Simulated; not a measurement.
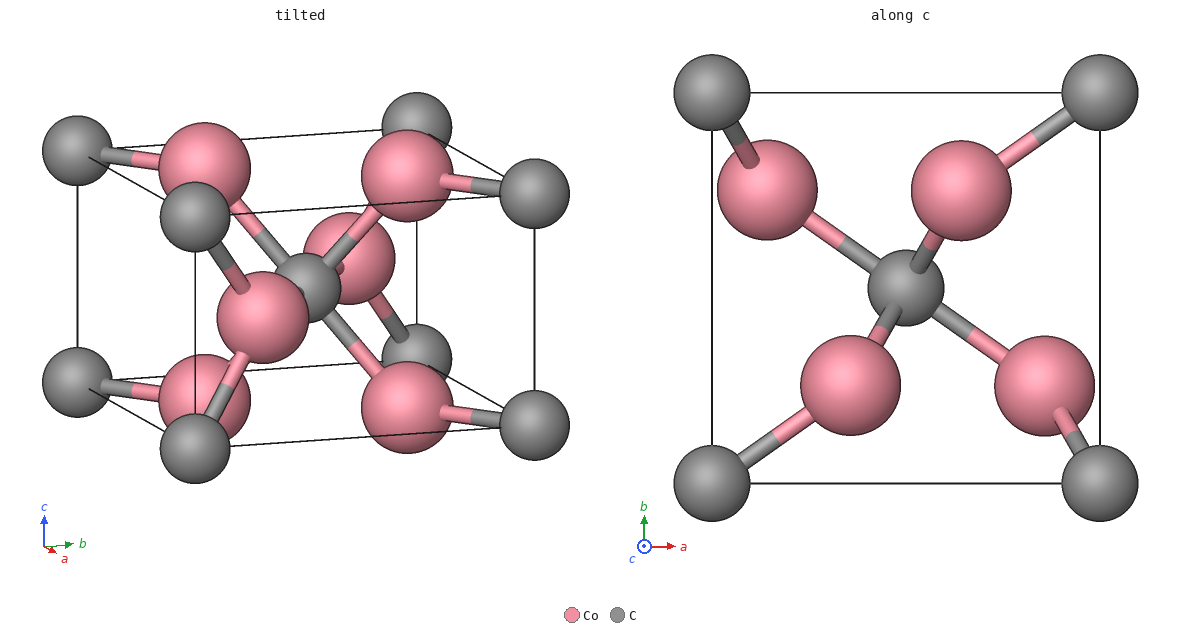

The image is a ball-and-stick drawing of a crystal, viewed slightly off an axis and along the c axis. Lines trace the edges of the conventional unit cell.

Size of the cell: a = 4.205 Å, b = 4.234 Å, c = 2.782 Å, α = 90.00°, β = 90.00°, γ = 90.00°.

**Work out the formula from the picture.**

Co2C. The cell holds 4 Co, 2 C, counting shared atoms by their share.

**Space group?**

Pnnm (No. 58), with Co on 4g and C on 2a.

**What is C bonded to?**

Six Co in a distorted octahedral arrangement at about 1.8 Å.

The initial geometry was a structure based on an entry of the Crystallography Open Database. It was relaxed at fixed volume with DFT PBEsol, scalar-relativistic, plane waves, PAW.

At this level of theory the run's own cell isn't at rest (compressed, at 21 GPa), so its distances can differ from those at equilibrium, the more so the softer the solid.

A run of the PBEsol fixed-volume relaxation behind this (6 atoms in its input) took 2.2 min on one thread of Arm Neoverse V2, with a peak memory of 0.56 GiB. The host was shared, and the program was a development build.
